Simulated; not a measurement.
System: Zr₂Au, space group I4/mmm (No. 139).

The cell holds 3 atoms.

Method: volume and cell lengths of one structure relaxed by several density functionals; plane waves with PAW datasets, Γ-centred k mesh. All runs: no spin polarisation.

occupations Gaussian; smearing width 0.1 eV.

The space group named is that of the starting cell.

What does the calculation give for the volume by functional? The cases: LDA; PBE+D3(BJ); PBE.

LDA gives 19.99 Å³/atom, PBE+D3(BJ) 20.56 Å³/atom and PBE 21.32 Å³/atom.

| functional | volume (Å³/atom) |
| --- | --- |
| LDA | 19.99 |
| PBE+D3(BJ) | 20.56 |
| PBE | 21.32 |

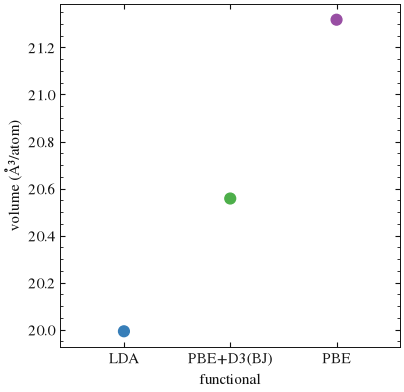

Timing: 3 of the runs behind this (inputs of 3 atoms) needed 3.4 to 4.4 min of wall time each, on one thread of Arm Neoverse V2. The hosts were shared with other jobs. The program was a development build.
